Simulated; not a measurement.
# Si2N2O: convergence and cost, part 4 of 4

Aim, for Si2N2O: relax the cell with several choices of functional.

DFT PBE, scalar-relativistic, plane waves, PAW for the base; runs at other levels say so in their headings and inputs. Earlier steps stand in the parts before. Steps at another level of theory say so in their titles or inputs.

### Step 6. Relaxing with functional r2SCAN

input.yaml

```yaml
crystal:
  lattice:
    - [4.4345, -2.7465, 0.0]
    - [4.4345, 2.7465, 0.0]
    - [0.0, 0.0, 4.849]
  atoms:
    - { symbol: Si, position: [0.0278, 0.3338, 0.269] }
    - { symbol: Si, position: [0.9722, 0.6662, 0.769] }
    - { symbol: Si, position: [0.6662, 0.9722, 0.269] }
    - { symbol: Si, position: [0.3338, 0.0278, 0.769] }
    - { symbol: "N", position: [0.0913, 0.3441, 0.624] }
    - { symbol: "N", position: [0.9087, 0.6559, 0.124] }
    - { symbol: "N", position: [0.6559, 0.9087, 0.624] }
    - { symbol: "N", position: [0.3441, 0.0913, 0.124] }
    - { symbol: O, position: [0.7875, 0.2125, 0.23] }
    - { symbol: O, position: [0.2125, 0.7875, 0.73] }
basis:
  ecutwfc: 500
kpoints:
  mp_grid: { grid: [6, 6, 6] }
hamiltonian:
  xc: r2scan
scf:
  occupations: { method: gaussian, width: 0.02 }
output:
  forces: true
  stress: true
  eigenvalues: true
  write_density: true
  write_potential: true
  elf: true
  volumetric_format: npy
relax:
  adjacent_minimum: "off"
  f_tol: 0.01
  max_steps: 60
  cell: { stress_tol: 0.05 }
```

Command:

```bash
$ dft run input.yaml --threads 2 --pin off --max-ram 5120MiB --backend cpu --events-out ev --progress --plain --runs-dir out
```

What it wrote:

```text
Warning: RAYON_NUM_THREADS=2 ignored (pool sized by the plan → 2); use --threads N
Engine: dft, x86_64-unknown-linux-gnu
Pseudopotentials: kind: paw
Pseudopotential: Si, paw, valence charge 4, recommended cutoff 500 eV (meta_gga), Si.paw
Pseudopotential: N, paw, valence charge 5, recommended cutoff 500 eV (meta_gga), N.paw
Pseudopotential: O, paw, valence charge 6, recommended cutoff 500 eV (meta_gga), O.paw
Functional definition: r2SCAN
  parameter k0 = 0.174
  parameter k1 = 0.065
  parameter a1 = 4.9479
  exchange = r2scan_x(k0 = k0, k1 = k1, a1 = a1)
  correlation = r2scan_c
Crystal: 10 atoms, lattice volume = 118.115 Å³
Basis set: ecut = 500 eV, 2971 PW (Γ), exchange–correlation on 160×160×144 points (64 copies of the dense FFT grid, shifted against one another)
Bands: 34, of which v1, the nominal top of the filled ones, is band 24 counted from 1 (23 counted from 0)
Symmetry: 4 space group operations
Space group: Cmc21 (ITA 36), of the structure as read, at distance tolerance 4.9e-5 Å
k-points: 52 of 216 (time reversal used)
Non-local potential: Si, projectors of the file, l = 0: 2, l = 1: 2, l = 2: 2
Non-local potential: N, projectors of the file, l = 0: 2, l = 1: 2, l = 2: 1
Non-local potential: O, projectors of the file, l = 0: 2, l = 1: 2, l = 2: 1
PAW form: soft (Blöchl's): semilocal exchange-correlation on the pseudo side does not see the compensation charge
PAW frozen core: Si, regenerated for the run's functional (the file was generated under x = pbe(κ = 0.804, μ = 0.2195149727645171), c = pbe(β = 0.06672455060314922))
PAW frozen core: N, regenerated for the run's functional (the file was generated under x = pbe(κ = 0.804, μ = 0.2195149727645171), c = pbe(β = 0.06672455060314922))
PAW frozen core: O, regenerated for the run's functional (the file was generated under x = pbe(κ = 0.804, μ = 0.2195149727645171), c = pbe(β = 0.06672455060314922))
PAW one-centre angular grid: Si, 302 points (default); XC on 160 Gauss nodes
PAW one-centre angular grid: N, 302 points (default); XC on 160 Gauss nodes
PAW one-centre angular grid: O, 302 points (default); XC on 160 Gauss nodes
Initial density: superposition of atomic densities (neutral atoms: chi_scale 0, normalization atom), corrected by the library's trained network
Initial wavefunctions: pseudopotential atomic-orbital guess
Functional: x = r2scan, c = r2scan; τ floored in thin density (d = 2e-4 eV/Å³)
SCF iter   1: F=—  HF=-5245.217034 eV  |F-HF|=—  |Δ(HF+E_count)|=         —  Δρ=7.51e-3  dr2=6.17e-2  dr2_τ=1.10e0  ethr=1.77e-3  ⟨swp⟩=7.3  Hψ=9822  notcnv=0  defer=7
preconditioner: auto → Resta (q_TF=auto, 2.348 Å⁻¹)  ε∞=3.1  [insulator: Δε(μ)=5.679 eV  Ē_g=16.164 eV  σ=0.020 eV  W_gap=1.00  n_scr=22 (ndim 8)  ℏωp=23.7 eV  f_vac=0.097  D(μ)=0.00/eV (n_scr^D=0)  ε∞_Penn≈3.1]
SCF iter   2: F=—  HF=-5245.506431 eV  |F-HF|=—  |Δ(HF+E_count)|=   2.89e-1  Δρ=5.24e-3  dr2=2.24e-2  dr2_τ=9.82e-4  ethr=1.29e-4  ⟨swp⟩=3.0  Hψ=4140  notcnv=0  defer=166
SCF iter   3: F=—  HF=-5245.504071 eV  |F-HF|=—  |Δ(HF+E_count)|=   2.36e-3  Δρ=1.36e-3  dr2=1.78e-3  dr2_τ=4.07e-4  ethr=4.67e-5  ⟨swp⟩=2.0  Hψ=2901  notcnv=0  defer=166
SCF iter   4: F=—  HF=-5245.503760 eV  |F-HF|=—  |Δ(HF+E_count)|=   3.11e-4  Δρ=4.64e-4  dr2=1.68e-4  dr2_τ=4.47e-5  ethr=3.71e-6  ⟨swp⟩=2.0  Hψ=3198  notcnv=0  defer=166
SCF iter   5: F=—  HF=-5245.503745 eV  |F-HF|=—  |Δ(HF+E_count)|=   1.41e-5  Δρ=1.10e-4  dr2=1.79e-5  dr2_τ=6.79e-7  ethr=3.51e-7  ⟨swp⟩=2.0  Hψ=2806  notcnv=0  defer=166
SCF iter   6: F=—  HF=-5245.503750 eV  |F-HF|=—  |Δ(HF+E_count)|=   4.75e-6  Δρ=2.82e-5  dr2=1.58e-6  dr2_τ=2.75e-8  ethr=3.73e-8  ⟨swp⟩=2.0  Hψ=2851  notcnv=0  defer=166
SCF iter   7: F=-5245.503751 eV  HF=-5245.503751 eV  |F-HF|=2.58e-8  |Δ(HF+E_count)|=   6.25e-7  Δρ=5.71e-6  dr2=5.45e-8  dr2_τ=2.45e-9  ethr=2.08e-10  ⟨swp⟩=14.2  Hψ=13907  notcnv=0
SCF 1 converged in 7 iterations: F = -5245.503751 eV  dr2 = 5.45e-8
relax step   1: F+E_penalty+E_count = -5245.50375083 eV  Δ(F+E_penalty+E_count) = +0.000e0 eV  max|allowed force component| = 1.814e0 eV/Å  Δτ_max = 0.0000 Å  P = +1.055 GPa  Ω = 118.115 Å³  (7 SCF iters, dr2 threshold 1.00e-7 eV, accepted)
Crystal: 10 atoms, lattice volume = 118.515 Å³
Basis set: ecut = 500 eV, 2987 PW (Γ), exchange–correlation on 160×160×144 points (64 copies of the dense FFT grid, shifted against one another)
Initial density: handed on by an earlier stage of this run
Initial wavefunctions: those handed on with the density
iter 1 solved again at ethr=1.99e-5 eV; its pass at ethr=3.10e-3 eV (dr2=9.57e-3 eV) is discarded
SCF iter   1: F=—  HF=-5245.657153 eV  |F-HF|=—  |Δ(HF+E_count)|=         —  Δρ=3.24e-3  dr2=9.77e-3  dr2_τ=1.11e-2  ethr=1.99e-5  ⟨swp⟩=3.1  Hψ=9136  notcnv=0
preconditioner: auto → Resta (q_TF=auto, 2.347 Å⁻¹)  ε∞=3.2  [insulator: Δε(μ)=5.648 eV  Ē_g=16.115 eV  σ=0.020 eV  W_gap=1.00  n_scr=22 (ndim 8)  ℏωp=23.6 eV  f_vac=0.099  D(μ)=0.00/eV (n_scr^D=0)  ε∞_Penn≈3.2]
SCF iter   2: F=—  HF=-5245.656962 eV  |F-HF|=—  |Δ(HF+E_count)|=   1.91e-4  Δρ=1.59e-3  dr2=2.60e-3  dr2_τ=7.17e-5  ethr=1.99e-5  ⟨swp⟩=3.0  Hψ=3404  notcnv=0
SCF iter   3: F=—  HF=-5245.656481 eV  |F-HF|=—  |Δ(HF+E_count)|=   4.80e-4  Δρ=3.52e-4  dr2=1.29e-4  dr2_τ=2.42e-5  ethr=5.41e-6  ⟨swp⟩=2.6  Hψ=2786  notcnv=0
SCF iter   4: F=—  HF=-5245.656497 eV  |F-HF|=—  |Δ(HF+E_count)|=   1.57e-5  Δρ=1.01e-4  dr2=1.39e-5  dr2_τ=1.16e-6  ethr=2.68e-7  ⟨swp⟩=2.0  Hψ=2804  notcnv=0
SCF iter   5: F=—  HF=-5245.656503 eV  |F-HF|=—  |Δ(HF+E_count)|=   5.77e-6  Δρ=4.82e-5  dr2=2.12e-6  dr2_τ=2.68e-7  ethr=2.89e-8  ⟨swp⟩=2.2  Hψ=2789  notcnv=0
SCF iter   6: F=-5245.656503 eV  HF=-5245.656503 eV  |F-HF|=5.11e-8  |Δ(HF+E_count)|=   1.31e-8  Δρ=1.38e-5  dr2=1.38e-7  dr2_τ=2.25e-8  ethr=2.08e-9  ⟨swp⟩=12.5  Hψ=14243  notcnv=0
SCF 2 converged in 6 iterations: F = -5245.656503 eV  dr2 = 1.38e-7
relax step   2: F+E_penalty+E_count = -5245.65650299 eV  Δ(F+E_penalty+E_count) = -1.528e-1 eV  max|allowed force component| = 1.019e0 eV/Å  Δτ_max = 0.0176 Å  P = +0.359 GPa  Ω = 118.515 Å³  energy of the carried Pulay correction = -1.188e-4 eV  (6 SCF iters, dr2 threshold 1.00e-6 eV, accepted)
Crystal: 10 atoms, lattice volume = 118.533 Å³
iter 1 solved again at ethr=6.27e-5 eV; its pass at ethr=3.10e-3 eV (dr2=3.01e-2 eV) is discarded
SCF iter   1: F=—  HF=-5245.780945 eV  |F-HF|=—  |Δ(HF+E_count)|=         —  Δρ=5.62e-3  dr2=3.04e-2  dr2_τ=4.71e-2  ethr=6.27e-5  ⟨swp⟩=2.9  Hψ=9625  notcnv=0
preconditioner: auto → Resta (q_TF=auto, 2.347 Å⁻¹)  ε∞=3.1  [insulator: Δε(μ)=5.605 eV  Ē_g=16.170 eV  σ=0.020 eV  W_gap=1.00  n_scr=22 (ndim 8)  ℏωp=23.6 eV  f_vac=0.099  D(μ)=0.00/eV (n_scr^D=0)  ε∞_Penn≈3.1]
SCF iter   2: F=—  HF=-5245.778001 eV  |F-HF|=—  |Δ(HF+E_count)|=   2.94e-3  Δρ=2.77e-3  dr2=8.04e-3  dr2_τ=1.46e-4  ethr=6.27e-5  ⟨swp⟩=3.2  Hψ=3334  notcnv=0
SCF iter   3: F=—  HF=-5245.775677 eV  |F-HF|=—  |Δ(HF+E_count)|=   2.32e-3  Δρ=5.89e-4  dr2=3.01e-4  dr2_τ=4.39e-5  ethr=1.67e-5  ⟨swp⟩=2.2  Hψ=3302  notcnv=0
SCF iter   4: F=—  HF=-5245.775701 eV  |F-HF|=—  |Δ(HF+E_count)|=   2.36e-5  Δρ=2.12e-4  dr2=5.57e-5  dr2_τ=6.22e-6  ethr=6.27e-7  ⟨swp⟩=2.0  Hψ=2993  notcnv=0
SCF iter   5: F=—  HF=-5245.775707 eV  |F-HF|=—  |Δ(HF+E_count)|=   5.93e-6  Δρ=5.88e-5  dr2=5.61e-6  dr2_τ=2.72e-7  ethr=1.16e-7  ⟨swp⟩=2.1  Hψ=2612  notcnv=0
SCF iter   6: F=-5245.775709 eV  HF=-5245.775709 eV  |F-HF|=1.76e-7  |Δ(HF+E_count)|=   1.95e-6  Δρ=1.75e-5  dr2=3.87e-7  dr2_τ=2.15e-8  ethr=2.08e-9  ⟨swp⟩=12.8  Hψ=14525  notcnv=0
SCF 3 converged in 6 iterations: F = -5245.775709 eV  dr2 = 3.87e-7
relax step   3: F+E_penalty+E_count = -5245.77570898 eV  Δ(F+E_penalty+E_count) = -1.192e-1 eV  max|allowed force component| = 2.258e-1 eV/Å  Δτ_max = 0.0270 Å  P = +0.731 GPa  Ω = 118.533 Å³  energy of the carried Pulay correction = -1.243e-4 eV  (6 SCF iters, dr2 threshold 1.00e-6 eV, accepted)
[... 11 lines left out ...]
relax step   4: F+E_penalty+E_count = -5245.78554546 eV  Δ(F+E_penalty+E_count) = -9.836e-3 eV  max|allowed force component| = 7.689e-2 eV/Å  Δτ_max = 0.0320 Å  P = +0.327 GPa  Ω = 118.530 Å³  energy of the carried Pulay correction = -1.234e-4 eV  (6 SCF iters, dr2 threshold 1.00e-6 eV, accepted)
[... 10 lines left out ...]
relax step   5: F+E_penalty+E_count = -5245.78657708 eV  Δ(F+E_penalty+E_count) = -1.032e-3 eV  max|allowed force component| = 2.019e-2 eV/Å  Δτ_max = 0.0039 Å  P = -0.169 GPa  Ω = 118.834 Å³  energy of the carried Pulay correction = -2.135e-4 eV  (5 SCF iters, dr2 threshold 1.00e-6 eV, accepted)
[... 8 lines left out ...]
relax step   6: F+E_penalty+E_count = -5245.78682320 eV  Δ(F+E_penalty+E_count) = -2.461e-4 eV  max|allowed force component| = 1.410e-2 eV/Å  Δτ_max = 0.0018 Å  P = +0.004 GPa  Ω = 118.748 Å³  energy of the carried Pulay correction = -1.882e-4 eV  (4 SCF iters, dr2 threshold 2.39e-7 eV, accepted)
[... 10 lines left out ...]
relax step   7: F+E_penalty+E_count = -5245.78690783 eV  Δ(F+E_penalty+E_count) = -8.463e-5 eV  max|allowed force component| = 1.746e-3 eV/Å  Δτ_max = 0.0053 Å  P = +0.008 GPa  Ω = 118.677 Å³  energy of the carried Pulay correction = -1.669e-4 eV  (6 SCF iters, dr2 threshold 1.24e-8 eV, accepted)
Initial wavefunctions: pseudopotential atomic-orbital guess (no wavefunctions were taken with the density)
iter 1 solved again at ethr=2.04e-7 eV; its pass at ethr=3.10e-3 eV (dr2=9.78e-5 eV) is discarded
SCF iter   1: F=—  HF=-5245.787063 eV  |F-HF|=—  |Δ(HF+E_count)|=         —  Δρ=4.15e-5  dr2=5.37e-8  dr2_τ=4.45e-8  ethr=2.04e-7  ⟨swp⟩=4.6  Hψ=15498  notcnv=0
eigensolver tolerance schedule: the retry pair's looser diagonalisation over-reported the residual by 1820.34 of it (diagonalisation noise at 0.14 of the residual, at the tolerance the schedule requests for it); recorded, not acted on — ethr = c·dr2/N_el stays at c = 1.0e-1
preconditioner: auto → Resta (q_TF=auto, 2.346 Å⁻¹)  ε∞=3.1  [insulator: Δε(μ)=5.611 eV  Ē_g=16.139 eV  σ=0.020 eV  W_gap=1.00  n_scr=22 (ndim 8)  ℏωp=23.6 eV  f_vac=0.099  D(μ)=0.00/eV (n_scr^D=0)  ε∞_Penn≈3.1]
SCF iter   2: F=—  HF=-5245.787075 eV  |F-HF|=—  |Δ(HF+E_count)|=   1.18e-5  Δρ=2.09e-5  dr2=1.40e-8  dr2_τ=2.10e-7  ethr=1.12e-10  ⟨swp⟩=2.7  Hψ=3370  notcnv=0
SCF iter   3: F=—  HF=-5245.787075 eV  |F-HF|=—  |Δ(HF+E_count)|=   7.77e-8  Δρ=1.58e-6  dr2=1.60e-9  dr2_τ=5.72e-10  ethr=2.92e-11  ⟨swp⟩=2.0  Hψ=3016  notcnv=0
SCF iter   4: F=-5245.787075 eV  HF=-5245.787075 eV  |F-HF|=4.46e-11  |Δ(HF+E_count)|=  7.28e-12  Δρ=3.07e-7  dr2=9.24e-11  dr2_τ=1.02e-11  ethr=1.00e-12  ⟨swp⟩=6.6  Hψ=10130  notcnv=0
SCF 8 converged in 4 iterations: F = -5245.787075 eV  dr2 = 9.24e-11
relax step   8: F+E_penalty+E_count = -5245.78707528 eV  Δ(F+E_penalty+E_count) = -1.675e-4 eV  max|allowed force component| = 1.748e-3 eV/Å  Δτ_max = 0.0000 Å  P = +0.007 GPa  Ω = 118.677 Å³  stress off target by 3.34e-2 GPa  SCF on the basis re-selected at this cell (its energy is not comparable with the rows above)  (4 SCF iters)
basis re-selected at this cell: Δ(F+E_penalty+E_count) = -1.675e-4 eV, ΔP = -0.001 GPa vs the last step (what re-selecting the basis moved, of the pressure what is left beyond the Pulay correction that the steps carried, after the strain that the cell walked since its last selection, with what the two solves' SCF thresholds leave and, on support functions, any second-order correction that the steps lacked; it is no measure of the basis error at this ecutwfc). This SCF's stress stands 3.34e-2 GPa from its target on what of the cell is left free (relax.cell.stress_tol is 5.00e-2 GPa) and its largest allowed force component is 1.75e-3 eV/Å (relax.f_tol is 1.00e-2 eV/Å): within both
SCF converged after 4 iterations
Free energy (F): -5245.787075 eV
Harris-Foulkes:  -5245.787075 eV  (|F-HF|=4.46e-11)
Internal energy: -5245.787075 eV  (E = F + TS)
E sigma→0 (E₀):  -5245.787075 eV
Fermi energy:    7.954555 eV
--- Per-component energies (eV) ---
  E_band       = -111.301100
  E_kinetic    = 1085.214116
  E_local      = -2269.279495  (includes V_loc(G=0)·N_el)
  E_nonlocal   = 367.696839
  E_hartree    = 798.423994
  E_xc         = -602.137165
  E_vxc        = -766.538814  (∫ρ·V_xc dr)
  E_paw        = -2918.594781  (= ΣΔE_a)
  E_vpaw       = -169.076352  (= ΣTr[D̂ρ^β])
  E_aug_tail   = 0.002262  (compensation charges beyond the density's cutoff)
  E_vtau       = 43.831977  (kinetic-family band-sum trace: ∫τ·v_τ [+ j·A + Jᵃ·Aᵃ] dr)
  E_ewald      = -1706.624974
  E_core_change = -0.487872  (= ΣΔE_core)
  E_smearing   = -0.000000  (= −TS)
  E_closure    = 0.000000  (closes the sum)
  Σ components = -5245.787075   (vs F -5245.787075, Δ=0.00e0)
--- Forces (eV/Å), atoms counted from 1 ---
  atom   1  Si    -0.00128031    -0.00105251    -0.00174896
  atom   2  Si     0.00128031     0.00105251    -0.00174896
  atom   3  Si     0.00128031    -0.00105251    -0.00174896
  atom   4  Si    -0.00128031     0.00105251    -0.00174896
  atom   5  N     -0.00012624     0.00064924     0.00109205
  atom   6  N      0.00012624    -0.00064924     0.00109205
  atom   7  N      0.00012624     0.00064924     0.00109205
  atom   8  N     -0.00012624    -0.00064924     0.00109205
  atom   9  O     -0.00000000     0.00044232     0.00130978
  atom  10  O      0.00000000    -0.00044232     0.00130978
  max |Σ_I F_I| component: 8.06e-6 eV/Å
--- Stress (GPa, compression-positive) ---
       -0.033018       0.000000       0.000000
        0.000000       0.020089       0.000000
        0.000000       0.000000       0.033415
  P = ⅓ Tr σ = 0.0068 GPa (0.068 kbar)
--- Band table (eV; the first three rows and the last of 52) ---
  k-point 0: bands = ["-15.3388", "-14.8843", "-11.9930", "-10.2096", "-10.0315", "-9.9855", "-4.1704", "-3.8535", "-3.3123", "-1.1323", "-0.6018", "-0.5053", "-0.1632", "0.6411", "0.9449", "1.6316", "1.9656", "2.8291", "3.0735", "3.3586", "3.3710", "4.0638", "4.3160", "5.1493", "10.7598", "12.4116", "12.4191", "13.2232", "13.8062", "14.3946", "14.5597", "14.8275", "14.9872", "15.5140"]
  k-point 1: bands = ["-15.3030", "-14.9092", "-11.9091", "-10.2075", "-10.1751", "-10.0186", "-4.2853", "-4.0656", "-2.8890", "-1.2183", "-0.6672", "-0.5441", "0.2862", "0.7654", "0.9803", "1.5277", "2.0138", "2.8601", "2.9775", "3.1276", "3.3253", "4.0030", "4.4206", "5.1138", "11.1117", "12.4023", "12.7743", "13.1685", "13.5610", "13.5614", "13.9288", "14.8544", "14.8878", "15.5949"]
  k-point 2: bands = ["-15.2088", "-14.9813", "-11.6560", "-10.7106", "-10.0946", "-10.0015", "-4.5100", "-4.4286", "-1.8189", "-1.2394", "-0.8792", "-0.4024", "0.4283", "1.0211", "1.0350", "1.4724", "2.0222", "2.2416", "2.9830", "3.2282", "3.3425", "3.8704", "4.6730", "5.0606", "11.8975", "12.2630", "12.3380", "12.4083", "12.9859", "13.2334", "13.8897", "14.8373", "15.0868", "15.9578"]
  k-point 51: bands = ["-14.9772", "-14.9772", "-11.6041", "-11.6041", "-10.0261", "-10.0261", "-3.1625", "-3.1625", "-2.5455", "-2.5455", "0.1873", "0.1873", "0.3239", "0.3239", "1.3658", "1.3658", "1.8931", "1.8931", "2.7292", "2.7292", "3.5054", "3.5054", "4.5204", "4.5204", "11.9931", "11.9931", "12.9786", "12.9786", "13.6791", "13.6791", "14.0945", "14.0945", "16.2888", "16.2888"]
--- Relaxed structure (7 steps of the walk, 7 accepted, 1 SCFs on fresh bases) ---
  F+E_penalty+E_count = -5245.78707528 eV   max|allowed force component| = 1.748e-3 eV/Å   (the final SCF, on the basis selected at the relaxed cell)
  cell:  # Å, volume = 118.6766 Å³
    - [4.4430765317491225, -2.7504478484203103, 0.0]
    - [4.4430765317491225, 2.7504478484203103, 0.0]
    - [0.0, 0.0, 4.8556576387266634]
  atoms:
    - { symbol: Si, position: [0.026102707613134934, 0.32747111831574577, 0.27554600317615796] }
    - { symbol: Si, position: [0.973897292386865, 0.6725288816842541, 0.775546003176158] }
    - { symbol: Si, position: [0.6725288816842541, 0.973897292386865, 0.27554600317615796] }
    - { symbol: Si, position: [0.32747111831574577, 0.026102707613134934, 0.775546003176158] }
    - { symbol: N, position: [0.09417509631589134, 0.3424347656085432, 0.6203703134394205] }
    - { symbol: N, position: [0.9058249036841086, 0.6575652343914571, 0.12037031343942048] }
    - { symbol: N, position: [0.6575652343914571, 0.9058249036841086, 0.6203703134394205] }
    - { symbol: N, position: [0.3424347656085432, 0.09417509631589134, 0.12037031343942048] }
    - { symbol: O, position: [0.7891971187662953, 0.2108028812337046, 0.2241673667688433] }
    - { symbol: O, position: [0.2108028812337046, 0.7891971187662953, 0.7241673667688433] }
```

Wall time 4.9 min (2 threads of Intel Xeon at 2.50GHz (Skylake/Cascade Lake), shared host); peak memory 0.71 GiB.

Step by step:

```
step  E - E(step 1) (eV/cell)  largest force component (eV/Å)  pressure (GPa)  volume (Å³)
   1                   0.0000                          1.8142            1.06       118.12
   2                  -0.1528                          1.0190            0.36       118.51
   3                  -0.2720                          0.2258            0.73       118.53
   4                  -0.2818                          0.0769            0.33       118.53
   5                  -0.2828                          0.0202           -0.17       118.83
   6                  -0.2831                          0.0141            0.00       118.75
   7                  -0.2832                          0.0017            0.01       118.68
   8                  -0.2833                          0.0017            0.01       118.68
```

Step 1 is the start. Step 8 repeats the geometry before it on a plane-wave basis chosen anew for that cell, so its energy need not be comparable with the rows above.

Lengths and angles in the start's conventional setting:

|  | before | after | change |
| --- | --- | --- | --- |
| a (Å) | 8.869 | 8.886 | +0.2 % |
| b (Å) | 5.493 | 5.501 | +0.1 % |
| c (Å) | 4.849 | 4.856 | +0.1 % |
| volume (Å³/atom) | 11.81 | 11.87 | +0.5 % |
| shortest distance (Å) | 1.647 | 1.625 | -1.4 % |
| space group (0.01 Å) | Cmc2_1 | Cmc2_1 | same |

The run keeps the 4 symmetry operations of the start, so it could not have lowered the symmetry.

The maps below are laid out on this run's own conventional cell (a, b, c = 8.886, 5.501, 4.856 Å).

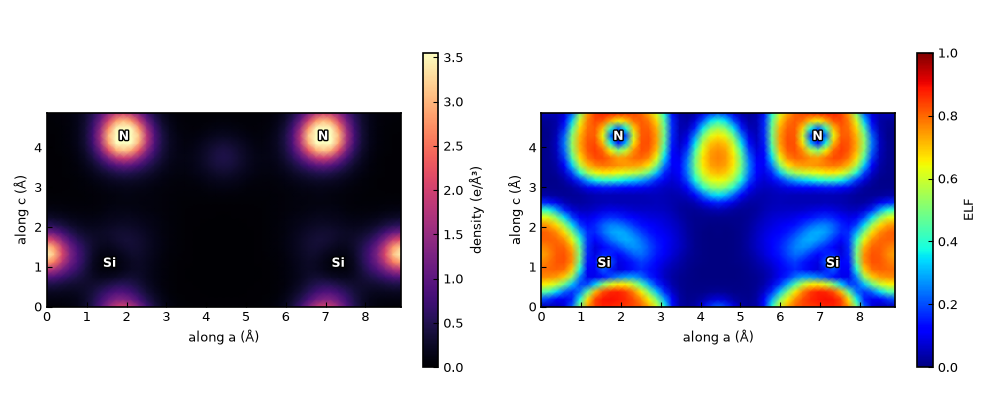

Density (left) and ELF (right) in a lattice plane of the grid's cell (edges 8.89 and 4.86 Å, at 0.124 of the third edge), which holds Si and N. Only atoms in the plane are labelled. Both are smooth fields of the valence electrons: close to the nuclei they are not physical.

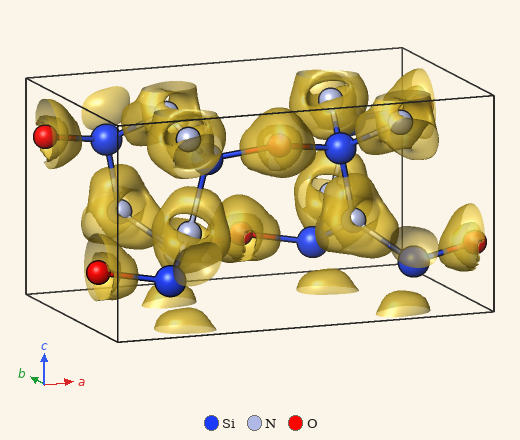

Surface of ELF = 0.80, drawn in one cell.

The highest ELF values outside the cores: 0.90 on the N–Si line, 0.8 Å from N; 0.86 in the shell around O, 0.6 Å from O; 0.85 beside N, off the lines to its neighbours, 0.7 Å from N.

This run gives -524.5787 eV/atom at zero smearing, volume 11.87 Å³/atom and a gap of 5.61 eV on the mesh.

### Step 7. What the functional of a full relaxation changes

Each run relaxed cell and atoms to zero pressure from the same start. Lengths are those of the conventional cell, space group Cmc2_1.

| functional | a (Å) | b (Å) | c (Å) | volume (Å³/atom) | volume against the reported cell | gap on the mesh (eV) | CPU time |
| --- | --- | --- | --- | --- | --- | --- | --- |
| LDA | 8.860 | 5.482 | 4.834 | 11.74 | -0.6 % | 4.99 | 4.3 min |
| PBEsol | 8.921 | 5.518 | 4.865 | 11.97 | +1.4 % | 4.94 | 7.2 min |
| PBE | 8.964 | 5.548 | 4.897 | 12.18 | +3.1 % | 4.91 | 6.2 min |
| r2SCAN | 8.886 | 5.501 | 4.856 | 11.87 | +0.5 % | 5.61 | 9.7 min |

The times were taken beside other jobs on the same host; read them as orders of magnitude.

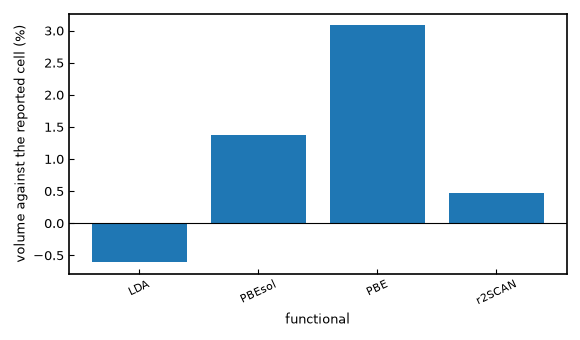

Relaxed volume, against the reported cell.

### Step 8. Outcome

This closing draws on all 4 parts.

```
                              quantity                                                 value
relaxed volume by functional (Å³/atom)  LDA: 11.74; PBEsol: 11.97; PBE: 12.18; r2SCAN: 11.87
```

The relaxed volumes span 3.7 %, from LDA (smallest) to PBE (largest). r2SCAN comes nearest to the reported cell (+0.5 %). The reported cell holds thermal expansion and zero-point motion, which these runs lack, so a slightly small volume is expected. The listed cell is far from this method's equilibrium (6.3 GPa, forces up to 2.23 eV/Å), so its values are not those of the relaxed crystal.
